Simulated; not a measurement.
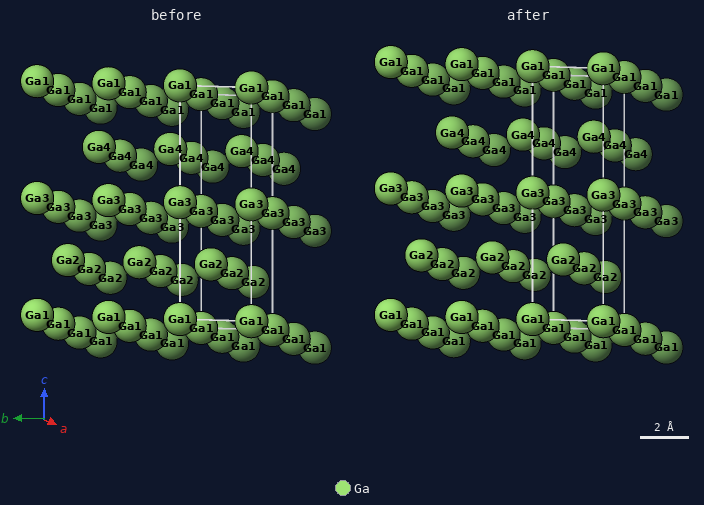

Left: a symmetric starting cell of Ga (made from another compound by putting Ga in place of In). Right: the same structure after one change, at the same scale. The picture is a spheres-only view of the cell of the calculation, repeated 3 × 3 × 1 with one cell outlined, seen from a free direction.

These are results of DFT PBEsol, scalar-relativistic, plane waves, PAW, not measurements. Settings: plane-wave cutoff 420 eV; k-point mesh 15 × 15 × 4; occupations gaussian; smearing width 0.1 eV; no spin polarisation.

What was changed?

Answer. The cell is strained by +8.2 % along c and −0.8 % across it (volume +6.5 %), the atoms keeping their fractional coordinates. No relaxation follows. The starting cell wasn't computed here and needn't be at equilibrium, so the pressure needn't be due to the change alone.

How do the computed properties respond?

Answer. Among the bonded contacts that change: Ga–Ga 3.045 → 3.204 Å, Ga–Ga 3.080 → 3.055 Å. The space group stays P6_3/mmc (No. 194). The pressure is −7.3 GPa (not all of it need come from the change, since the unchanged cell can be under pressure at this level too). The principal stresses (compression positive) are −7.5 GPa along c and −7.2 GPa across it. All forces vanish by symmetry.

The PBEsol single point behind this (4 atoms in its input) took 30 s of wall time on one thread (processor not recorded). Launch command: `dft run input.yaml --threads 1 --pin off --max-ram 1331MiB --backend cpu --events-out ev --progress --plain --runs-dir out`. The program was a development build.
